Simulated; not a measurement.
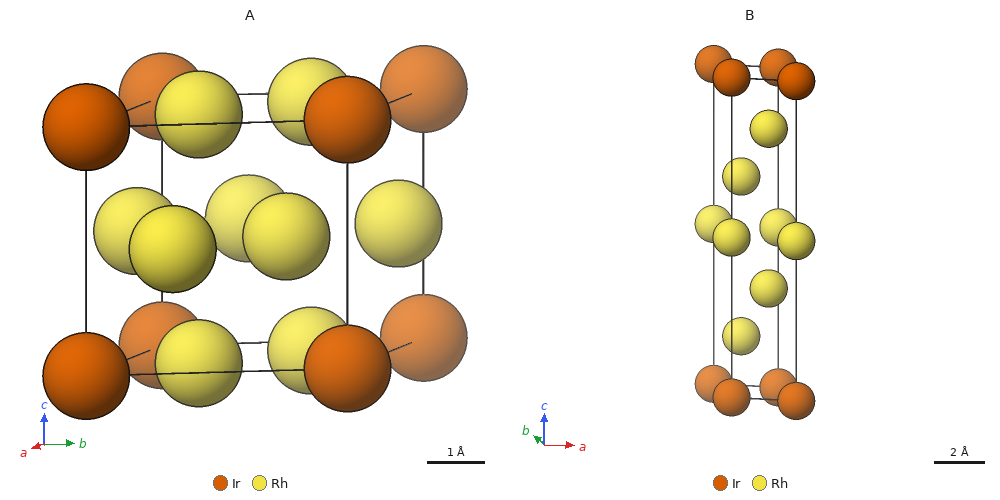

Two structures of IrRh$_{5}$, each relaxed to rest (conventional cells in solid outline, small ones repeated, not to one scale). Method: DFT PBE, scalar-relativistic, plane waves, PAW, without spin polarisation.

Which two forms are compared?

Answer. A: 6 atoms a cell on a primitive hexagonal lattice, P-62m. B: 6 atoms a cell on a primitive hexagonal lattice, P-3m1.

Compare their energies: which is lower?

Answer. B is lower, by 36 meV/atom at this level of theory (energies at zero smearing). Volumes: A 14.2, B 14.1 Å³/atom.

Of two timed runs behind this (PBE cell relaxation), the shorter took 1.7 min of wall time and the longer 2.7 min, on 1 to 2 threads of Intel Xeon Platinum 8488C (Sapphire Rapids) or Intel Xeon at 2.5 GHz (Skylake/Cascade Lake). Shared hosts; development build.
